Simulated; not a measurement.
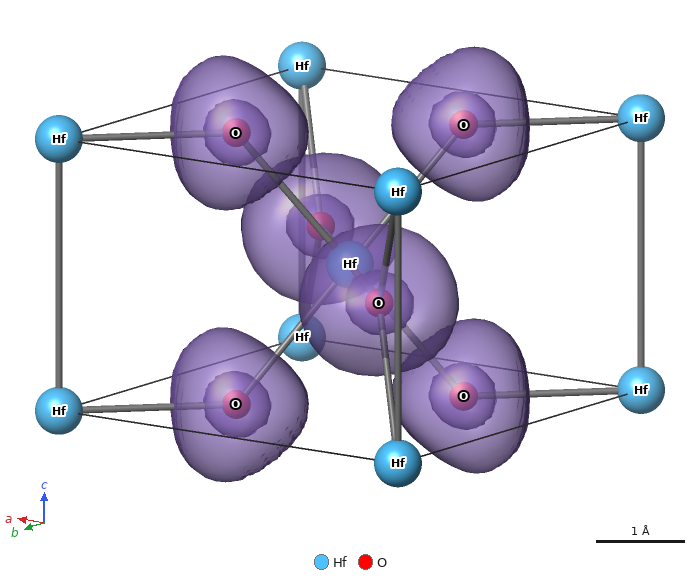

The picture shows: HfO₂. Isosurface of the electron localisation function at 0.7 (purple), seen at an oblique angle. Core shells and regions of very low density are left out. Sticks mark near contacts.

Space group P4₂/mnm; a structure from a database of computed crystals, not necessarily the ambient phase; computed pressure about 4 GPa in this cell.

These are results of DFT LDA, scalar-relativistic, plane waves, PAW, not measurements.

Q: Where are the electrons localised?

A: The ELF exceeds this value in four regions wrapped around O (the valence shell of each), counted in one cell of 6 atoms. Any copies at cell faces, edges or corners count once. Along the contacts the grid gives the following. Hf–O (2.05 Å): the ELF peaks at about 0.85 in the valence shell of O, 0.6 Å from its nucleus, and drops to about 0.20 between the two atoms; no shared electron pair shows on this line. Hf–Hf (3.17 Å): the ELF is about 0.10 at the midpoint: no shared electron pair shows on this line.

Q: Metal or insulator at this level of theory?

A: It is gapped, with a Kohn–Sham gap of 3.9 eV on the k-point mesh, an upper bound to the gap of this method.

The run behind this (6 atoms in its input) took 41 s (wall time) on one thread of Arm Neoverse V2, with a peak memory of 0.41 GiB. The command was `dft run input.yaml --threads 1 --pin off --max-ram 2560MiB --backend cpu --events-out ev --progress --plain --runs-dir out`. The host was shared with other jobs. The program was a development build.
